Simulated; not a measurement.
Run report: W3C, geometry relaxation (part 1 of 2)

The run: geometry relaxation of W3C (slab, 4 atoms in the cell). Method and program: DFT PBE, scalar-relativistic, plane waves, PAW, PAW set soft_1, no spin polarisation.

The structure derives from an entry of the Crystallography Open Database. The input holds or restrains some coordinates. Figures and captions count atoms from 1; the log counts them from 0 in places.

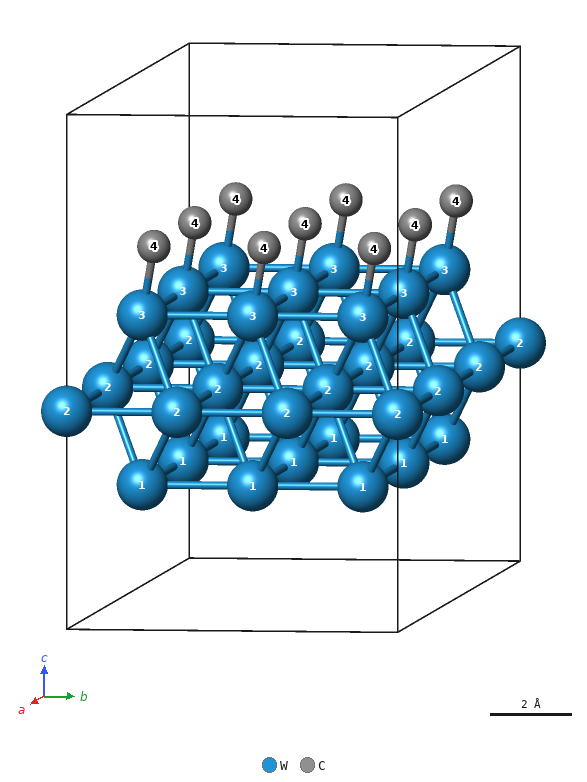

Figure 1. The starting structure (ball-and-stick view of the 3 × 3 repeat of the cell, with the vacuum cut short, seen slightly off an axis; atoms are numbered from 1 in the order of the input). An atom can appear more than once, as a periodic image.

Input file:
```yaml
crystal:
  lattice:
    - [2.7571643597, 0.0, 0.0]
    - [-0.9190547866, 2.5994794874, 0.0]
    - [0.0, 0.0, 19.8562161029]
  atoms:
    - { symbol: W, position: [0.5, 0.5, 0.2014482507] }
    - { symbol: W, position: [0.0, 0.0, 0.3111437107] }
    - { symbol: W, position: [0.5, 0.5, 0.4208362792] }
    - { symbol: C, position: [0.6666666667, 0.6666666667, 0.5149236715] }
basis:
  ecutwfc: 420
kpoints:
  mp_grid: { grid: [10, 10, 1] }
hamiltonian:
  xc: pbe
  pseudopotentials: { kind: paw, paw: { folder: soft_1 } }
scf:
  occupations: { method: gaussian, width: 0.1 }
output:
  forces: true
  eigenvalues: true
  write_density: true
  write_potential: true
  elf: true
  volumetric_format: npy
relax:
  adjacent_minimum: "off"
  f_tol: 0.025
  max_steps: 16
  constraints: [{ sites: [0, 1, 2] }, { sites: [3], fix: xy }]
efield:
  axis: 3
  dipole_correction: true
  ramp_width: 0.04
```

Run as:
```bash
dft run input.yaml --threads 1 --pin off --max-ram 3072MiB --backend cpu --events-out ev --progress --plain --runs-dir out
```

What the program printed:
```
Engine: dft, aarch64-unknown-linux-gnu
Pseudopotentials: kind: paw
Pseudopotential: W, paw, valence charge 14, recommended cutoff 420 eV (normal), [file]
Pseudopotential: C, paw, valence charge 4, recommended cutoff 420 eV (normal), [file]
Functional definition: PBE
  parameter kappa = 0.804
  parameter beta = 0.06672455060314922
  exchange = pbe_x(kappa = kappa, mu = beta*pi^2/3)
  correlation = pbe_c(beta = beta)
Crystal: 4 atoms, lattice volume = 142.313 Å³
Basis set: ecut = 420 eV, 2817 PW (Γ), exchange–correlation on 40×40×270 points (8 copies of the dense FFT grid, shifted against one another)
Bands: 28, of which v1, the nominal top of the filled ones, is band 23 counted from 1 (22 counted from 0)
Symmetry: 2 space group operations
Space group: Cm (ITA 8), of the structure as read, at distance tolerance 5.2e-5 Å
k-points: 31 of 100 (time reversal used)
Non-local potential: W, projectors of the file, l = 0: 3, l = 1: 2, l = 2: 2, l = 3: 1
Non-local potential: C, projectors of the file, l = 0: 2, l = 1: 2, l = 2: 1
PAW form: soft (Blöchl's): semilocal exchange-correlation on the pseudo side does not see the compensation charge
PAW one-centre angular grid: W, 590 points (default); XC on 64 Gauss nodes
PAW one-centre angular grid: C, 110 points (default); XC on 64 Gauss nodes
Initial density: superposition of atomic densities (neutral atoms: chi_scale 0, normalization atom)
Initial wavefunctions: pseudopotential atomic-orbital guess
Functional: x = pbe(κ = 0.804, μ = 0.2195149727645171), c = pbe(β = 0.06672455060314922)
SCF iter   1: F=—  HF=-31403.759310 eV  |F-HF|=—  |Δ(HF+E_count)|=         —  Δρ=5.14e-2  dr2=1.71e1  ethr=3.10e-3  p=0.000 e·Å  D=4.07e-8 V/Å  ΔV_dip=-0.00 eV  dr2_dipole=8.95e0  V_vac-E_F(+/−)=7.25/7.25 eV  ⟨swp⟩=7.5  Hψ=4326  notcnv=0
efield: sawtooth ramp at fractional position 0.8382 (placed from the atoms, in the widest stretch of the axis that holds none; the zero of the levels goes with the place), width 0.0400; the density the first Hamiltonian is built on has a dipole p = 0.000 e·Å; the dipole correction subtracts the counter field D = 4.07e-8 V/Å, which shifts the + side's vacuum level by -0.00 eV against the − side's; the planar-averaged density in the ramp window peaks in size at 1.8e-7 e/Å³
preconditioner: auto → LDOS  [metal: Δε(μ)=0.038 eV  Ē_g=5.383 eV  σ=0.100 eV  W_gap=0.21  n_scr=14 (ndim 8)  ℏωp=14.6 eV  f_vac=0.507  D(μ)=3.24/eV (n_scr^D=12)  β→1.0]
SCF iter   2: F=—  HF=-31402.698143 eV  |F-HF|=—  |Δ(HF+E_count)|=    1.06e0  Δρ=2.44e-2  dr2=2.79e0  ethr=3.10e-3  p=-0.155 e·Å  D=-1.97e-1 V/Å  ΔV_dip=3.90 eV  dr2_dipole=9.89e-1  V_vac-E_F(+/−)=7.69/3.78 eV  ⟨swp⟩=3.7  Hψ=2182  notcnv=0  defer=16
SCF iter   3: F=—  HF=-31402.414506 eV  |F-HF|=—  |Δ(HF+E_count)|=   2.84e-1  Δρ=6.71e-3  dr2=1.66e-1  ethr=3.10e-3  p=-0.092 e·Å  D=-1.17e-1 V/Å  ΔV_dip=2.33 eV  dr2_dipole=8.93e-3  V_vac-E_F(+/−)=7.37/5.04 eV  ⟨swp⟩=3.3  Hψ=1904  notcnv=0  defer=14
SCF iter   4: F=—  HF=-31402.381448 eV  |F-HF|=—  |Δ(HF+E_count)|=   3.31e-2  Δρ=2.01e-3  dr2=7.03e-3  ethr=3.60e-4  p=-0.103 e·Å  D=-1.31e-1 V/Å  ΔV_dip=2.60 eV  dr2_dipole=1.21e-5  V_vac-E_F(+/−)=7.37/4.77 eV  ⟨swp⟩=3.2  Hψ=1862  notcnv=0  defer=15
SCF iter   5: F=—  HF=-31402.381736 eV  |F-HF|=—  |Δ(HF+E_count)|=   2.88e-4  Δρ=9.64e-4  dr2=5.52e-3  ethr=1.53e-5  p=-0.103 e·Å  D=-1.32e-1 V/Å  ΔV_dip=2.61 eV  dr2_dipole=5.11e-4  V_vac-E_F(+/−)=7.34/4.73 eV  ⟨swp⟩=2.7  Hψ=1648  notcnv=0  defer=15
SCF iter   6: F=—  HF=-31402.381624 eV  |F-HF|=—  |Δ(HF+E_count)|=   1.12e-4  Δρ=4.80e-4  dr2=9.47e-4  ethr=1.20e-5  p=-0.104 e·Å  D=-1.32e-1 V/Å  ΔV_dip=2.62 eV  dr2_dipole=1.91e-4  V_vac-E_F(+/−)=7.32/4.70 eV  ⟨swp⟩=1.5  Hψ=932  notcnv=0  defer=15
SCF iter   7: F=—  HF=-31402.381671 eV  |F-HF|=—  |Δ(HF+E_count)|=   4.72e-5  Δρ=1.41e-4  dr2=3.09e-5  ethr=2.06e-6  p=-0.104 e·Å  D=-1.32e-1 V/Å  ΔV_dip=2.62 eV  dr2_dipole=3.07e-6  V_vac-E_F(+/−)=7.31/4.69 eV  ⟨swp⟩=2.1  Hψ=1145  notcnv=0  defer=15
SCF iter   8: F=-31402.381686 eV  HF=-31402.381685 eV  |F-HF|=1.29e-6  |Δ(HF+E_count)|=   1.36e-5  Δρ=4.54e-5  dr2=3.14e-6  ethr=3.40e-8  p=-0.104 e·Å  D=-1.32e-1 V/Å  ΔV_dip=2.63 eV  dr2_dipole=6.34e-8  V_vac-E_F(+/−)=7.31/4.68 eV  ⟨swp⟩=19.0  Hψ=9292  notcnv=0
SCF 1 converged in 8 iterations: F = -31402.381686 eV  dr2 = 3.14e-6
  Residual-converged pass: ⟨swp⟩=1.0  Hψ=992  notcnv=0  max |occ|·‖R‖ = 7.0e-9 eV (tolerance 1.0e-8 eV)  dr2=3.14e-6  dr2_onsite=1.54e-8  max |Δocc| = 3.2e-10
  greatest PAW one-centre occupation: 0.999 electrons in one spin orbital (limit 2), on the W atom at site 1 (counted from 0), in its partial waves of l = 0
relax step   1: F+E_penalty+E_count = -31402.38168595 eV  Δ(F+E_penalty+E_count) = +0.000e0 eV  max|allowed force component| = 2.637e-1 eV/Å  Δτ_max = 0.0000 Å  (8 SCF iters, dr2 threshold 1.56e-5 eV, accepted)
Initial density: handed on by an earlier stage of this run
Initial wavefunctions: those handed on with the density
iter 1 solved again at ethr=2.66e-5 eV; its pass at ethr=3.10e-3 eV (dr2=1.22e-2 eV) is discarded
SCF iter   1: F=—  HF=-31402.384099 eV  |F-HF|=—  |Δ(HF+E_count)|=         —  Δρ=1.18e-3  dr2=1.22e-2  ethr=2.66e-5  p=-0.104 e·Å  D=-1.32e-1 V/Å  ΔV_dip=2.63 eV  dr2_dipole=5.64e-3  V_vac-E_F(+/−)=7.32/4.69 eV  ⟨swp⟩=1.0  Hψ=2482  notcnv=0  defer=1
efield: sawtooth ramp at fractional position 0.8382 (handed on by an earlier solve), width 0.0400; the density the first Hamiltonian is built on has a dipole p = -0.104 e·Å; the dipole correction subtracts the counter field D = -1.32e-1 V/Å, which shifts the + side's vacuum level by +2.63 eV against the − side's; the planar-averaged density in the ramp window peaks in size at 3.0e-6 e/Å³
preconditioner: auto → LDOS  [insulator: Δε(μ)=0.138 eV  Ē_g=5.067 eV  σ=0.100 eV  W_gap=0.55  n_scr=14 (ndim 8)  ℏωp=14.6 eV  f_vac=0.515  D(μ)=2.06/eV (n_scr^D=10)  ε∞_Penn≈9.3  β→1.0]
SCF iter   2: F=—  HF=-31402.383858 eV  |F-HF|=—  |Δ(HF+E_count)|=   2.41e-4  Δρ=5.42e-4  dr2=4.02e-3  ethr=2.65e-5  p=-0.105 e·Å  D=-1.33e-1 V/Å  ΔV_dip=2.64 eV  dr2_dipole=1.39e-3  V_vac-E_F(+/−)=7.31/4.68 eV  ⟨swp⟩=1.9  Hψ=940  notcnv=0  defer=1
SCF iter   3: F=—  HF=-31402.383714 eV  |F-HF|=—  |Δ(HF+E_count)|=   1.44e-4  Δρ=2.50e-4  dr2=5.15e-4  ethr=8.75e-6  p=-0.104 e·Å  D=-1.33e-1 V/Å  ΔV_dip=2.63 eV  dr2_dipole=8.41e-5  V_vac-E_F(+/−)=7.31/4.68 eV  ⟨swp⟩=2.0  Hψ=1191  notcnv=0  defer=1
SCF iter   4: F=—  HF=-31402.383674 eV  |F-HF|=—  |Δ(HF+E_count)|=   3.95e-5  Δρ=4.82e-5  dr2=1.82e-5  ethr=1.12e-6  p=-0.104 e·Å  D=-1.32e-1 V/Å  ΔV_dip=2.63 eV  dr2_dipole=3.57e-6  V_vac-E_F(+/−)=7.31/4.68 eV  ⟨swp⟩=2.6  Hψ=1238  notcnv=0  defer=1
SCF iter   5: F=-31402.383673 eV  HF=-31402.383673 eV  |F-HF|=3.52e-7  |Δ(HF+E_count)|=   1.23e-6  Δρ=1.58e-5  dr2=5.75e-7  ethr=9.45e-9  p=-0.104 e·Å  D=-1.32e-1 V/Å  ΔV_dip=2.63 eV  dr2_dipole=5.13e-9  V_vac-E_F(+/−)=7.31/4.68 eV  ⟨swp⟩=17.2  Hψ=8686  notcnv=0
SCF 2 converged in 5 iterations: F = -31402.383673 eV  dr2 = 5.75e-7
relax step   2: F+E_penalty+E_count = -31402.38367318 eV  Δ(F+E_penalty+E_count) = -1.987e-3 eV  max|allowed force component| = 9.626e-2 eV/Å  Δτ_max = 0.0110 Å  (5 SCF iters, dr2 threshold 4.35e-6 eV, accepted)
SCF iter   1: F=—  HF=-31402.384106 eV  |F-HF|=—  |Δ(HF+E_count)|=         —  Δρ=6.82e-4  dr2=3.94e-3  ethr=8.41e-5  p=-0.104 e·Å  D=-1.32e-1 V/Å  ΔV_dip=2.63 eV  dr2_dipole=1.76e-3  V_vac-E_F(+/−)=7.31/4.68 eV  ⟨swp⟩=1.0  Hψ=1365  notcnv=0
efield: sawtooth ramp at fractional position 0.8382 (handed on by an earlier solve), width 0.0400; the density the first Hamiltonian is built on has a dipole p = -0.104 e·Å; the dipole correction subtracts the counter field D = -1.32e-1 V/Å, which shifts the + side's vacuum level by +2.63 eV against the − side's; the planar-averaged density in the ramp window peaks in size at 3.2e-6 e/Å³
preconditioner: auto → LDOS  [insulator: Δε(μ)=0.139 eV  Ē_g=5.070 eV  σ=0.100 eV  W_gap=0.54  n_scr=14 (ndim 8)  ℏωp=14.6 eV  f_vac=0.516  D(μ)=2.05/eV (n_scr^D=10)  ε∞_Penn≈9.3  β→1.0]
SCF iter   2: F=—  HF=-31402.384028 eV  |F-HF|=—  |Δ(HF+E_count)|=   7.75e-5  Δρ=3.14e-4  dr2=1.18e-3  ethr=8.57e-6  p=-0.104 e·Å  D=-1.32e-1 V/Å  ΔV_dip=2.63 eV  dr2_dipole=3.85e-4  V_vac-E_F(+/−)=7.31/4.68 eV  ⟨swp⟩=1.4  Hψ=1127  notcnv=0
SCF iter   3: F=—  HF=-31402.383981 eV  |F-HF|=—  |Δ(HF+E_count)|=   4.71e-5  Δρ=1.24e-4  dr2=1.16e-4  ethr=2.56e-6  p=-0.104 e·Å  D=-1.32e-1 V/Å  ΔV_dip=2.63 eV  dr2_dipole=1.58e-5  V_vac-E_F(+/−)=7.31/4.68 eV  ⟨swp⟩=2.0  Hψ=1179  notcnv=0
SCF iter   4: F=—  HF=-31402.383971 eV  |F-HF|=—  |Δ(HF+E_count)|=   9.84e-6  Δρ=2.66e-5  dr2=5.15e-6  ethr=2.53e-7  p=-0.104 e·Å  D=-1.32e-1 V/Å  ΔV_dip=2.63 eV  dr2_dipole=4.99e-7  V_vac-E_F(+/−)=7.30/4.68 eV  ⟨swp⟩=2.5  Hψ=1205  notcnv=0
SCF iter   5: F=—  HF=-31402.383966 eV  |F-HF|=—  |Δ(HF+E_count)|=   5.73e-6  Δρ=1.01e-5  dr2=2.80e-7  ethr=1.12e-8  p=-0.104 e·Å  D=-1.32e-1 V/Å  ΔV_dip=2.62 eV  dr2_dipole=1.37e-9  V_vac-E_F(+/−)=7.30/4.68 eV  ⟨swp⟩=2.9  Hψ=1395  notcnv=0
SCF iter   6: F=-31402.383966 eV  HF=-31402.383966 eV  |F-HF|=3.15e-8  |Δ(HF+E_count)|=   1.97e-7  Δρ=4.25e-6  dr2=7.04e-8  ethr=2.17e-10  p=-0.104 e·Å  D=-1.32e-1 V/Å  ΔV_dip=2.62 eV  dr2_dipole=7.38e-9  V_vac-E_F(+/−)=7.30/4.68 eV  ⟨swp⟩=14.5  Hψ=7694  notcnv=0
SCF 3 converged in 6 iterations: F = -31402.383966 eV  dr2 = 7.04e-8
relax step   3: F+E_penalty+E_count = -31402.38396586 eV  Δ(F+E_penalty+E_count) = -2.927e-4 eV  max|allowed force component| = 1.580e-3 eV/Å  Δτ_max = 0.0062 Å  (6 SCF iters, accepted)
```

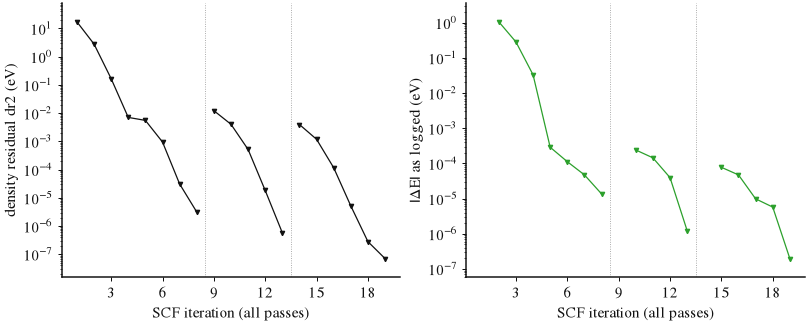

Figure 2. Convergence of the self-consistent field: density residual dr2 and size of the energy change against the SCF iteration. The dotted lines part the SCF passes of the relaxation: geometry steps, rejected trials and re-solves on a re-selected basis. The passes take 8, 5 and 6 iterations.

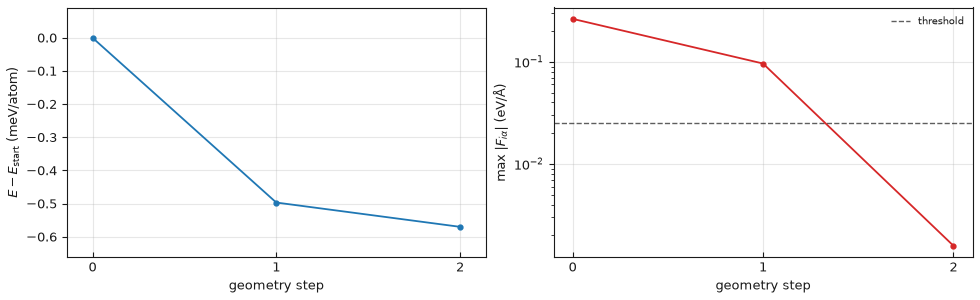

Figure 3. Progress of the restrained relaxation, step by step (the first geometry is step 0 here and step 1 in the log).

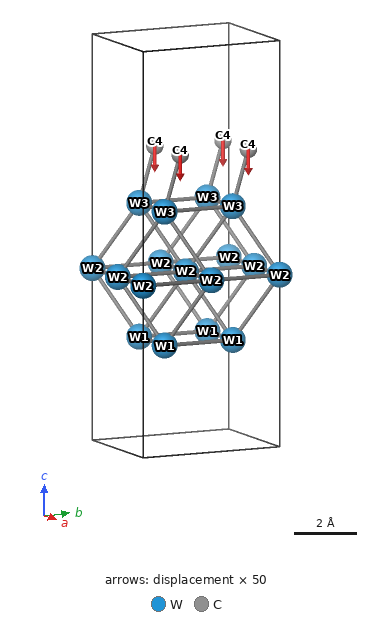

Figure 4. The starting structure with the displacements as red arrows, magnified 50 times (ball-and-stick view of the 2 × 2 repeat of the cell, with the vacuum cut short, seen slightly off an axis). The largest move is that of C4, 0.017 Å. W stays in place. The cell doesn't change. Among the contacts that change: W3–C4 1.942 → 1.926 Å. The energy falls by 0.6 meV per atom in 2 geometry steps. Largest force component left free by the constraints: 0.26 eV/Å at the start, 0.0016 eV/Å at the end. (Atoms are counted from 1 in the order of the input.)

The PBE relaxation behind this (4 atoms in its input) needed 44 s of wall time on one thread of Arm Neoverse V1, with a peak memory of 0.39 GiB. The host was shared with other jobs. The program was a development build.
